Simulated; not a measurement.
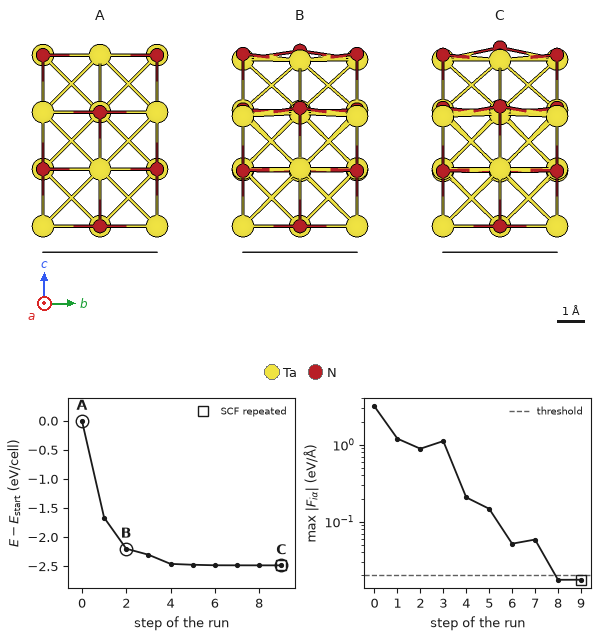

Frames of a constrained relaxation of a slab of composition TaN (cut from the Fm-3m phase), marked on the history of the run. Style: ball-and-stick. Shown: the cell of the calculation, outlined in the plane, without the vacuum (origin shifted), along the a axis.

Case: stripe over 1.5 of 3 cells, two steps. 12 atoms are held fixed.

These are results of DFT PBEsol, scalar-relativistic, plane waves, PAW, not measurements.

Input
```yaml
crystal:
  lattice:
    - [13.1270682281, 0.0, 0.0]
    - [0.0, 4.3756894094, 0.0]
    - [0.0, 0.0, 18.5635341141]
  atoms:
    - { symbol: Ta, position: [0.1666666667, 0.0, 0.0808035793] }
    - { symbol: "N", position: [0.0, 0.0, 0.0808035793] }
    - { symbol: Ta, position: [0.1666666667, 0.5, 0.1986607012] }
    - { symbol: "N", position: [0.0, 0.5, 0.1986607012] }
    - { symbol: Ta, position: [0.0, 0.0, 0.1986607012] }
    - { symbol: "N", position: [0.1666666667, 0.0, 0.1986607012] }
    - { symbol: Ta, position: [0.0, 0.5, 0.0808035793] }
    - { symbol: "N", position: [0.1666666667, 0.5, 0.0808035793] }
    - { symbol: Ta, position: [0.5, 0.0, 0.0808035793] }
    - { symbol: "N", position: [0.3333333333, 0.0, 0.0808035793] }
    - { symbol: Ta, position: [0.5, 0.5, 0.1986607012] }
    - { symbol: "N", position: [0.3333333333, 0.5, 0.1986607012] }
    - { symbol: Ta, position: [0.3333333333, 0.0, 0.1986607012] }
    - { symbol: "N", position: [0.5, 0.0, 0.1986607012] }
    - { symbol: Ta, position: [0.3333333333, 0.5, 0.0808035793] }
    - { symbol: "N", position: [0.5, 0.5, 0.0808035793] }
    - { symbol: Ta, position: [0.8333333333, 0.0, 0.0808035793] }
    - { symbol: "N", position: [0.6666666667, 0.0, 0.0808035793] }
    - { symbol: Ta, position: [0.8333333333, 0.5, 0.1986607012] }
    - { symbol: "N", position: [0.6666666667, 0.5, 0.1986607012] }
    - { symbol: Ta, position: [0.6666666667, 0.0, 0.1986607012] }
    - { symbol: "N", position: [0.8333333333, 0.0, 0.1986607012] }
    - { symbol: Ta, position: [0.6666666667, 0.5, 0.0808035793] }
    - { symbol: "N", position: [0.8333333333, 0.5, 0.0808035793] }
    - { symbol: Ta, position: [0.1666666667, 0.0, 0.3165178232] }
    - { symbol: "N", position: [0.0, 0.0, 0.3165178232] }
    - { symbol: Ta, position: [0.0, 0.5, 0.3165178232] }
    - { symbol: "N", position: [0.1666666667, 0.5, 0.3165178232] }
    - { symbol: Ta, position: [0.5, 0.0, 0.3165178232] }
    - { symbol: "N", position: [0.3333333333, 0.0, 0.3165178232] }
    - { symbol: Ta, position: [0.3333333333, 0.5, 0.3165178232] }
    - { symbol: "N", position: [0.5, 0.5, 0.3165178232] }
    - { symbol: Ta, position: [0.8333333333, 0.0, 0.3165178232] }
    - { symbol: "N", position: [0.6666666667, 0.0, 0.3165178232] }
    - { symbol: Ta, position: [0.6666666667, 0.5, 0.3165178232] }
    - { symbol: "N", position: [0.8333333333, 0.5, 0.3165178232] }
    - { symbol: Ta, position: [0.1666666667, 0.5, 0.4343749452] }
    - { symbol: "N", position: [0.0, 0.5, 0.4343749452] }
    - { symbol: Ta, position: [0.0, 0.0, 0.4343749452] }
    - { symbol: "N", position: [0.1666666667, 0.0, 0.4343749452] }
    - { symbol: "N", position: [0.3333333333, 0.5, 0.4343749452] }
    - { symbol: Ta, position: [0.3333333333, 0.0, 0.4343749452] }
basis:
  ecutwfc: 420
kpoints:
  mp_grid: { grid: [3, 8, 1] }
hamiltonian:
  xc: pbesol
scf:
  occupations: { method: gaussian, width: 0.1 }
output:
  forces: true
  eigenvalues: true
  write_density: true
  write_potential: true
  elf: true
  volumetric_format: npy
relax:
  adjacent_minimum: "off"
  f_tol: 0.02
  max_steps: 45
  constraints: [{ sites: [0, 1, 6, 7, 8, 9, 14, 15, 16, 17, 22, 23] }]
efield:
  axis: 3
  dipole_correction: true
  ramp_width: 0.04
```

Run as
```bash
dft run input.yaml --threads 4 --pin off --max-ram 11264MiB --backend cpu --events-out ev --progress --plain --runs-dir out
```

Describe the path.

The atom that moves furthest is N40 (0.29 Å along the normal (+c)). By element the largest moves are N 0.29 Å, Ta 0.27 Å. The cell stays as it was. Near-neighbour distances that change, for instance: Ta25–Ta39 3.094 → 2.786 Å, Ta3–Ta27 3.094 → 3.381 Å, N28–Ta31 2.188 → 2.451 Å, Ta25–N40 2.188 → 2.420 Å. Among the angles between lasting bonds that change: Ta39–N40–Ta42 180.0° → 152.9°, Ta37–N40–Ta37 180.0° → 156.2°, Ta35–N34–Ta35 180.0° → 160.4°. After 8 accepted moves (9 points after the start) the energy has fallen by 2.483 eV per cell of the calculation. Largest force component left free by the constraints: 3.2 eV/Å at the start, 0.018 eV/Å at the end. 1 step only repeated the SCF at the same geometry. Cost: 15 min on 4 threads of Intel(R) Xeon(R) Platinum 8259CL CPU @ 2.50GHz (Skylake/Cascade Lake), on a shared host, peak memory 5.1 GiB. From step 0 to 2: Ta atoms move most (0.26 Å), energy −2.197 eV per cell of the calculation. From step 2 to 9: Ta atoms move most (0.14 Å), energy −0.286 eV per cell of the calculation.

| step | E − E(0), meV/atom | largest force component, eV/Å | note |
| --- | --- | --- | --- |
| 0 | 0.00 | 3.1511 |  |
| 1 | -39.57 | 1.2011 |  |
| 2 | -52.31 | 0.8886 |  |
| 3 | -54.76 | 1.1167 |  |
| 4 | -58.51 | 0.2071 |  |
| 5 | -58.87 | 0.1472 |  |
| 6 | -59.08 | 0.0518 |  |
| 7 | -59.10 | 0.0586 |  |
| 8 | -59.11 | 0.0176 |  |
| 9 | -59.11 | 0.0176 | same geometry, SCF repeated |
